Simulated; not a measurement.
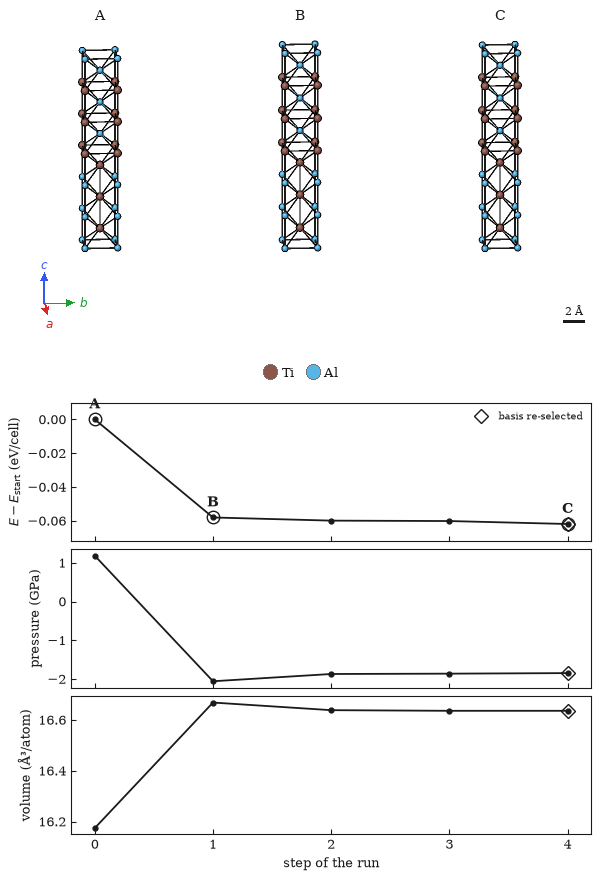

Frames of a relaxation of an interface cell of composition TiAl, marked on the history of the run. Style: ball-and-stick. Shown: the cell of the calculation, from a free direction.

Case: antiphase boundary on (0 0 1), species swapped.

Level of theory: DFT PBE, scalar-relativistic, plane waves, PAW.

The input:
```yaml
crystal:
  lattice:
    - [3.1863036828, 0.0, 0.0]
    - [0.0, 3.1863036828, 0.0]
    - [0.0, 0.0, 19.1178220966]
  atoms:
    - { symbol: Ti, position: [0.5, 0.5, 0.0833333333] }
    - { symbol: Al, position: [0.0, 0.0, 0.0] }
    - { symbol: Ti, position: [0.5, 0.5, 0.25] }
    - { symbol: Al, position: [0.0, 0.0, 0.1666666667] }
    - { symbol: Ti, position: [0.5, 0.5, 0.4166666667] }
    - { symbol: Al, position: [0.0, 0.0, 0.3333333333] }
    - { symbol: Al, position: [0.5, 0.5, 0.5833333333] }
    - { symbol: Ti, position: [0.0, 0.0, 0.5] }
    - { symbol: Al, position: [0.5, 0.5, 0.75] }
    - { symbol: Ti, position: [0.0, 0.0, 0.6666666667] }
    - { symbol: Al, position: [0.5, 0.5, 0.9166666667] }
    - { symbol: Ti, position: [0.0, 0.0, 0.8333333333] }
basis:
  ecutwfc: 420
kpoints:
  mp_grid: { grid: [10, 10, 2] }
hamiltonian:
  xc: pbe
scf:
  occupations: { method: gaussian, width: 0.1 }
output:
  forces: true
  stress: true
  eigenvalues: true
  populations: true
  write_density: true
  write_potential: true
  elf: true
  volumetric_format: npy
relax:
  adjacent_minimum: "off"
  f_tol: 0.02
  max_steps: 45
  cell: { fix: [a, b, alpha, beta, gamma], stress_tol: 0.1 }
```

Launched with:
```bash
dft run input.yaml --threads 2 --pin off --max-ram 5120MiB --backend cpu --events-out ev --progress --plain --runs-dir out
```

**Describe the path.**

Over 3 accepted moves (4 points after the start) the energy falls by 61.9 meV per cell of the calculation. The largest force component goes from 0.1 to 0.002 eV/Å. Pressure: 1.18 GPa at the start and −1.85 GPa at the end. At 1 point the geometry stayed and the basis and grid were re-selected for the new cell (energy shift of 1.7 meV per cell of the calculation at most each time). The largest moves relative to the cell, 0.042 Å, are those of Al6 and Al7. Al6 goes along +c. By element the largest moves are Al 0.042 Å, Ti 0.032 Å. Cell: a = b unchanged at 3.186 Å, c 19.118 → 19.663 Å (+2.9 %). Volume +2.9 %. Among the contacts that change: Ti10–Ti12 3.186 → 3.324 Å, Ti3–Ti5 3.186 → 3.268 Å, Al9–Ti12 2.759 → 2.811 Å, Al7–Ti10 2.759 → 2.791 Å. The run took 29 s on 2 threads of AMD EPYC 9R45 96-Core Processor (Zen 5) (shared host), peak memory 0.79 GiB. Energy changes below include the shifts from bases selected anew. From step 0 to 1: Al atoms move most (0.05 Å), volume +3.1 %, energy −58.0 meV per cell of the calculation. From step 1 to 4: Ti atoms move most (0.02 Å), volume −0.2 %, energy −3.9 meV per cell of the calculation.

```csv
step,"E − E(0), meV/atom","largest force component, eV/Å","pressure, GPa","volume, Å³/atom",note
0,0.00,0.1047,1.18,16.175,
1,-4.83,0.0855,-2.06,16.668,
2,-4.99,0.0423,-1.87,16.638,
3,-5.01,0.0022,-1.86,16.636,
4,-5.16,0.0020,-1.85,16.636,"same geometry, new basis"
```
